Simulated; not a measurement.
SnSe2: several calculations on one system

Part 1: Vibrations

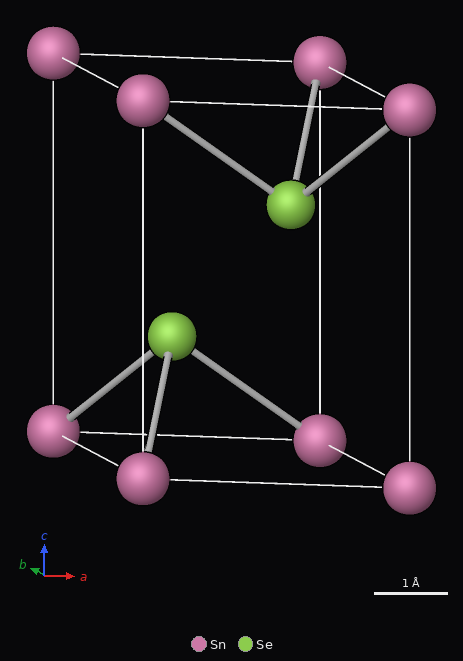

Normal modes of solid SnSe₂ relaxed at 11 GPa, space group P-3m1 (No. 164), at the zone centre. The picture is a ball-and-stick view of the cell of the calculation, seen slightly off an axis.

Level of theory: DFT PBEsol, scalar-relativistic, plane waves, PAW. Set-up: plane-wave cutoff 420 eV; k-point mesh 12 × 12 × 8; occupations fermi dirac; smearing width 0.15 eV; target pressure 11 GPa; no spin polarisation.

The frequencies depend somewhat on the k-mesh and the smearing.

Q: Give the spectrum at this point.

A: The calculation's cell holds 3 atoms, so there are 6 optical modes, in 4 levels. The optical modes span E_u + E_g + A₁g + A₂u. No level is unstable.

```csv
level,symmetry,frequency (cm⁻¹),activity
1,E_u,162,infrared-active
2,E_g,164,Raman-active
3,A₁g,175,Raman-active
4,A₂u,242,infrared-active
```

The crystal is a metal, so free carriers screen the infrared response.

The displacement patterns (one member of each degenerate set):

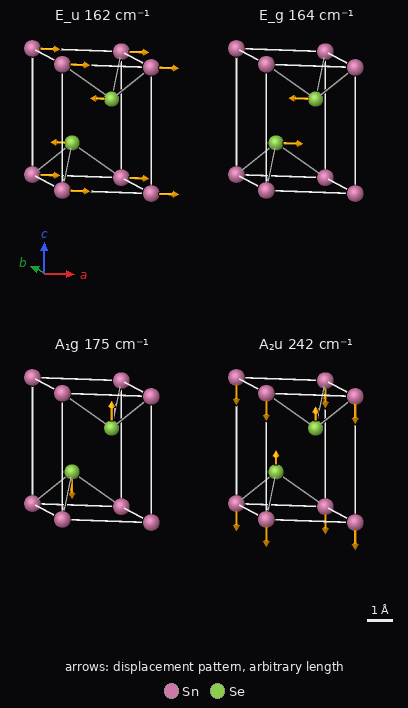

Part 2: One mode

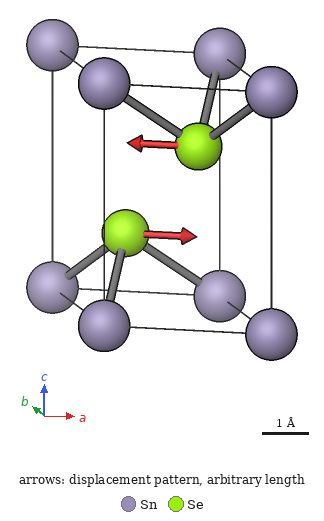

One vibrational mode of a crystal of SnSe$_{2}$ relaxed at 5 GPa at the zone centre. The red arrows are the displacements of the atoms (eigenvector over the root of the mass), of arbitrary overall length and sign. Style: ball-and-stick. Shown: the cell of the calculation, slightly off an axis.

Level of theory: DFT PBEsol, scalar-relativistic, plane waves, PAW. Set-up: plane-wave cutoff 420 eV; k-point mesh 12 × 12 × 8; occupations fermi dirac; smearing width 0.15 eV; target pressure 5 GPa; no spin polarisation.

The frequencies depend somewhat on the k-mesh and the smearing.

Question: What mode is this, and where does it lie in the spectrum?

Answer: This is the E_g mode (doubly degenerate; one member of the set is drawn) at 146 cm⁻¹, the lowest optical level, Raman-active by symmetry. The Sn atoms stay at rest; all motion is along a; atoms of one kind move against one another, with no net shift of their sublattice.

Part 3: Softest mode

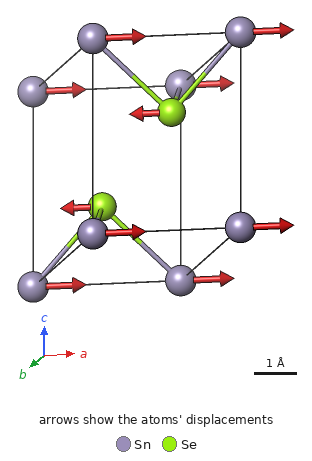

The lowest optical mode of a crystal of SnSe2 relaxed at 22 GPa, space group P-3m1 (No. 164), at the zone centre. The red arrows are the displacements of the atoms (eigenvector over the root of the mass), of arbitrary overall length and sign. The picture is a ball-and-stick view of the cell of the calculation, seen from a free direction.

Level of theory: DFT PBEsol, scalar-relativistic, plane waves, PAW.

The input:
```yaml
crystal:
  lattice:
    - [3.6072995492, 0.0, 0.0]
    - [-1.8036497746, 3.1240130487, 0.0]
    - [0.0, 0.0, 5.1517337406]
  atoms:
    - { symbol: Sn, position: [0.0, 0.0, 0.0] }
    - { symbol: Se, position: [0.3333333333, 0.6666666667, 0.3092928001] }
    - { symbol: Se, position: [0.6666666667, 0.3333333333, 0.6907071999] }
basis:
  ecutwfc: 420
kpoints:
  mp_grid: { grid: [12, 12, 8] }
hamiltonian:
  xc: pbesol
scf:
  occupations: { method: fermi_dirac, width: 0.15 }
output:
  eigenvalues: true
phonons:
  method: dfpt
  eigenvectors: true
```

Run as
```bash
dft run input.yaml --threads 1 --pin off --max-ram 3072MiB --backend cpu --events-out ev --progress --plain --runs-dir out
```

The frequencies depend somewhat on the k-mesh and the smearing.

### Is the structure stable against all modes at this point?

Yes: this softest mode has a real frequency, and so have all others here. That speaks for this wave vector alone: the rest of the zone wasn't checked in this run. This is the E_u mode (doubly degenerate; one member of the set is drawn) at 181 cm⁻¹, the lowest optical level, infrared-active by symmetry. The Sn sublattice moves against the Se sublattice, along a; the kinetic energy is shared as Sn 57 %, Se 43 %. The crystal is a metal, so free carriers screen the infrared response.

Timing: 3 timed runs behind this (PBEsol phonon) took 3.7 to 4.3 min of wall time each, on one thread of Intel Xeon Platinum 8259CL (Skylake/Cascade Lake). The hosts were shared with other jobs. The program was a development build.
